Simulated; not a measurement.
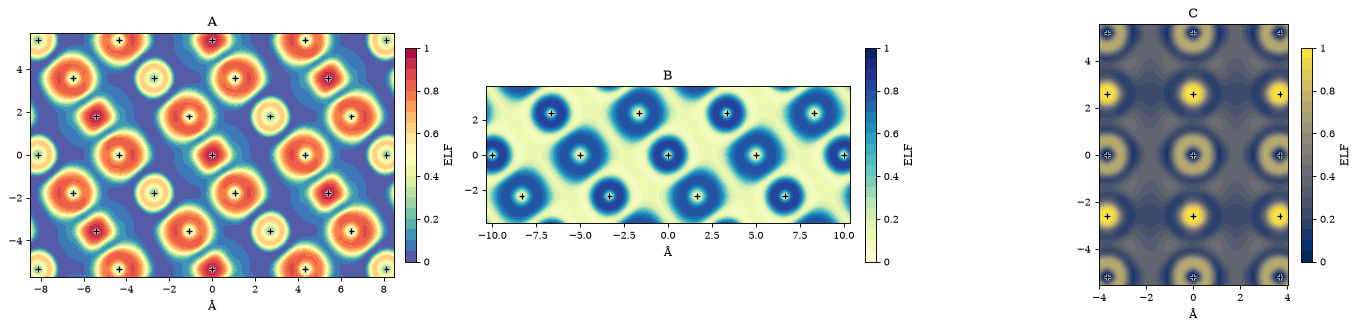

The electron localisation function of 3 systems, each on a plane through atoms (crosses mark nuclei in the plane).

All numbers below come from DFT, PBE, PAW with the program's default frozen-core files, scalar-relativistic.

System 1: GdSe, the (110) plane of the cell of the magnetic structure. Space group Fm-3m; computed pressure about 3 GPa in this cell; spin-polarised.

System 2: NaCrO$_{2}$, the (110) plane of the conventional cell. Space group R-3m; a structure from a database of computed crystals, not necessarily the ambient phase; not relaxed (largest force 0.7 eV/Å); computed pressure about −9 GPa in this cell; spin-polarised.

```yaml
crystal:
  lattice:
    - [3.08735, 0.00000, 0.00000]
    - [-1.54367, 2.67372, 0.00000]
    - [0.00000, 0.00000, 16.27114]
  atoms:
    - { symbol: Na, position: [0.33333, 0.66667, 0.16667] }
    - { symbol: Na, position: [0.00000, 0.00000, 0.50000] }
    - { symbol: Na, position: [0.66667, 0.33333, 0.83333] }
    - { symbol: Cr, position: [0.00000, 0.00000, 0.00000] }
    - { symbol: Cr, position: [0.66667, 0.33333, 0.33333] }
    - { symbol: Cr, position: [0.33333, 0.66667, 0.66667] }
    - { symbol: O, position: [0.00000, 0.00000, 0.26720] }
    - { symbol: O, position: [0.66667, 0.33333, 0.60053] }
    - { symbol: O, position: [0.33333, 0.66667, 0.93386] }
    - { symbol: O, position: [0.66667, 0.33333, 0.06614] }
    - { symbol: O, position: [0.33333, 0.66667, 0.39947] }
    - { symbol: O, position: [0.00000, 0.00000, 0.73280] }
```

System 3: TaCo$_{3}$, the (110) plane of the conventional cell. Space group Pm-3m; computed pressure about −5 GPa in this cell; spin-polarised.

```cif
data_structure
_symmetry_space_group_name_H-M 'P 1'
_symmetry_Int_Tables_number 1
_cell_length_a 3.6700
_cell_length_b 3.6700
_cell_length_c 3.6700
_cell_angle_alpha 90.000
_cell_angle_beta 90.000
_cell_angle_gamma 90.000
_cell_volume 49.43
loop_
_atom_site_label
_atom_site_type_symbol
_atom_site_fract_x
_atom_site_fract_y
_atom_site_fract_z
_atom_site_occupancy
Ta1 Ta 0.00000 0.00000 0.00000 1
Co1 Co 0.00000 0.50000 0.50000 1
Co2 Co 0.50000 0.00000 0.50000 1
Co3 Co 0.50000 0.50000 0.00000 1
```

Q: Match each panel to its system.

A: Panel A is system 2, NaCrO$_{2}$: the plane holds Na, Cr and O. Cr–O (2.08 Å): the ELF peaks at about 0.85 in the valence shell of O, 0.7 Å from its nucleus, and is about 0.20 at the midpoint (no localised pair shows between them). Panel B is system 1, GdSe: the plane holds Gd and Se. Gd–Se (2.89 Å): the ELF is about 0.20 at the midpoint (no shared electron pair shows on this line). Panel C is system 3, TaCo$_{3}$: the plane holds Ta and Co. Ta–Co (2.60 Å): the ELF is about 0.25 at the midpoint (no shared electron pair shows on this line).

Cost: 3 timed runs behind this (inputs of 4 atoms) took 8.2 to 21 s of wall time each, on 2 threads of various Arm Neoverse and Intel Xeon processors. Launch command: `dft run input.yaml --threads 2 --pin off --max-ram 6144MiB --backend cpu --events-out ev --progress --plain --runs-dir out`. The hosts were shared, so the times are rough. The program was a development build.
